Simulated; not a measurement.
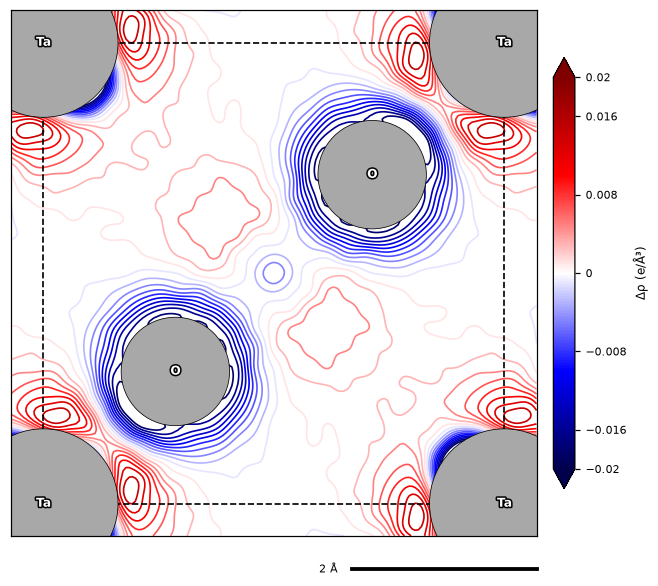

TaO2. Difference of the valence pseudo-densities of two functionals at the same geometry, on the (001) plane of the calculation cell: one of PBE and r2SCAN less the other.

Space group P4₂/mnm; a structure taken from a database or generated by program, which may or may not match a known phase.

Both computed with an electronic-structure code (plane waves, PAW), on the same k-point mesh. Grey discs cover the atomic cores.

```
Ta O
1.0
     4.99340    0.00000    0.00000
     0.00000    4.99340    0.00000
     0.00000    0.00000    2.88080
Ta O
2 4
Direct
  0.00000 0.00000 0.50000
  0.50000 0.50000 0.00000
  0.71347 0.28653 0.50000
  0.28653 0.71347 0.50000
  0.21347 0.21347 0.00000
  0.78653 0.78653 0.00000
```

### Which was subtracted from which, and what does the map show?

It is PBE less r2SCAN. Against r2SCAN, PBE gives more density around Ta (+0.007 e/Å³ on average at 1.2 Å from the nucleus) and less density around O (−0.013 e/Å³ on average at 0.7 Å from the nucleus).

Wall times with 6 atoms in the input: PBE single point, 2.4 min; r2SCAN single point, 3.8 min. They ran on one thread of Intel Xeon Platinum 8259CL (Skylake/Cascade Lake). Each time covers all that its run computed. The hosts were shared, and the program was a development build.
